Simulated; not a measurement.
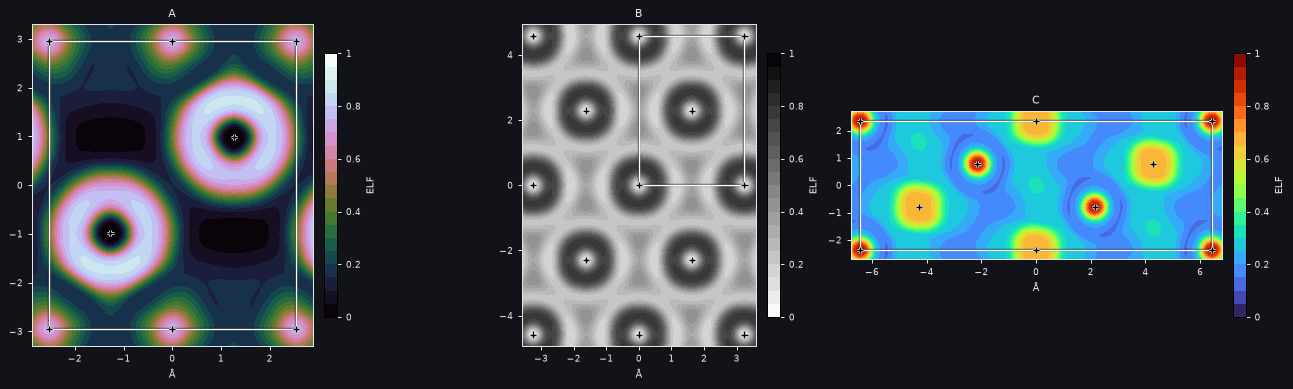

The ELF of 3 systems, each on a plane through atoms (crosses mark nuclei in the plane).

Level of theory: DFT PBEsol, scalar-relativistic, plane waves, PAW.

System 1: NiS, the (110) plane of the conventional cell. Space group P6₃/mmc; computed without spin polarisation.

```xyz
4
Lattice="3.4054 0.0000 0.0000 -1.7027 2.9492 0.0000 0.0000 0.0000 5.0736" Properties=species:S:1:pos:R:3 pbc="T T T"
Ni    0.0000    0.0000    0.0000
Ni    0.0000    0.0000    2.5368
S     0.0000    1.9661    1.2684
S     1.7027    0.9831    3.8052
```

System 2: Nb, the (101) plane of the conventional cell. Space group Im-3m; changed on purpose from its base cell (volume × 0.97); computed pressure about 6 GPa in this cell; computed without spin polarisation.

System 3: CuPt, the (110) plane of the conventional cell. Space group R-3m; a structure from a database of computed crystals, not necessarily the ambient phase; changed on purpose from its base cell (volume × 1.03, shape and atoms relaxed); computed pressure about −6 GPa in this cell; computed without spin polarisation.

Question: Which map belongs to which system?

Answer: Panel A is system 1, NiS: the plane holds Ni and S. Ni–S (2.34 Å): the ELF peaks at about 0.85 in the valence shell of S, 0.8 Å from its nucleus, and is about 0.45 at the midpoint. Panel B is system 2, Nb: the plane holds Nb. Nb–Nb (2.81 Å): the ELF is about 0.25 at the midpoint: no localised pair shows between them. Panel C is system 3, CuPt: the plane holds Cu and Pt. Cu–Pt (2.66 Å): the ELF is about 0.25 at the midpoint: no shared electron pair shows on this line.

Wall times: PBEsol single point, 6.2 s on one thread of AMD EPYC (Zen 3); PBEsol cell relaxation (4 atoms), 68 s on one thread of AMD EPYC (Zen 3); PBEsol fixed-volume relaxation (2 atoms), 83 s on one thread of Arm Neoverse V1. Launch command: `dft run input.yaml --threads 1 --pin off --max-ram 2560MiB --backend cpu --events-out ev --progress --plain --runs-dir out`. The times give a sense of scale, and aren't a controlled comparison. The hosts were shared with other jobs. The program was a development build.
